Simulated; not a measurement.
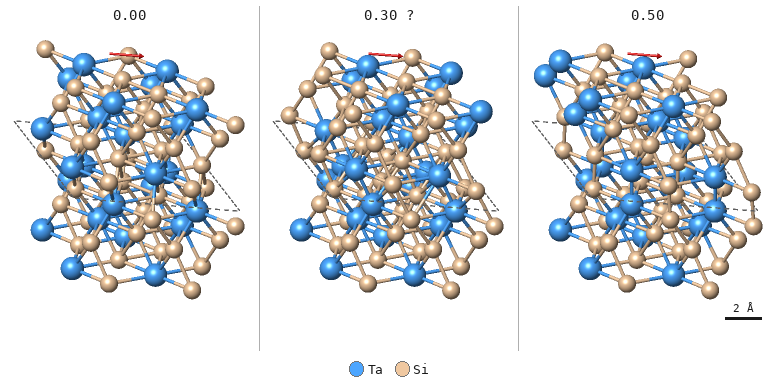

Energy scan for a crystal of TaSi₂ (P6_222), in which the crystal above a cut along the (0 0 1) plane of the conventional cell (between a plane of Si/Ta below and one of Si/Ta above, 2.19 Å apart) is slid rigidly by fractions of an in-plane lattice vector 4.76 Å long (a generalised stacking fault). One cut stands in each cell, which starts 13.1 Å high; nothing is relaxed, and the dashed outline marks the cut, the arrow on top the direction of slip. A ball-and-stick model of the layers on both sides of the cut, seen obliquely from above.

These are results of an electronic-structure code, DFT PBEsol, scalar-relativistic, plane waves, PAW, not measurements. Set-up: plane-wave cutoff 420 eV; k-point mesh 9 × 9 × 3; occupations gaussian; smearing width 0.15 eV; no spin polarisation. Energies (free energies at the smearing named) are counted from the relaxed crystal.

| slip (fraction of the lattice vector) | γ (mJ/m²) |
| --- | --- |
| 0.00 | 0 |
| 0.10 | 424 |
| 0.20 | 1637 |
| 0.30 | ? |
| 0.40 | 4116 |
| 0.50 | 4718 |

One row is withheld. What is its energy?

A straight line between the two neighbours gives 2876 mJ/m². A cubic through the four nearest rows (0.10, 0.20, 0.40, 0.50) gives, with Lagrange weights, (−0.1667)(424) + (0.6667)(1637) + (0.6667)(4116) + (−0.1667)(4718) = 2978 mJ/m². The calculation gives 2915 mJ/m², so the cubic is 63 mJ/m² too high and the straight line 39 mJ/m² too low, as the curve bends downwards here.

The whole profile:

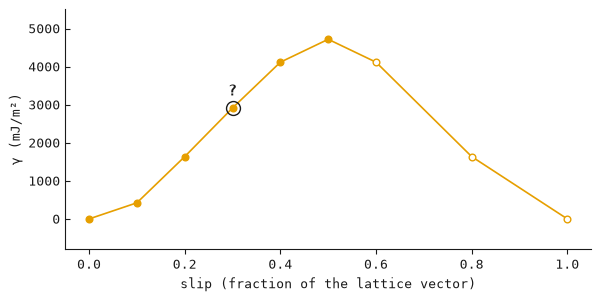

Time and hardware: 6 of the runs behind this (PBEsol single point; inputs of 18 atoms) took 27 s to 1.9 min of wall time each (median 74 s), on 2 threads of Arm Neoverse V1. Launch command: `dft run input.yaml --threads 2 --pin off --max-ram 5120MiB --backend cpu --events-out ev --progress --plain --runs-dir out`. The hosts were shared with other jobs. The program was a development build.
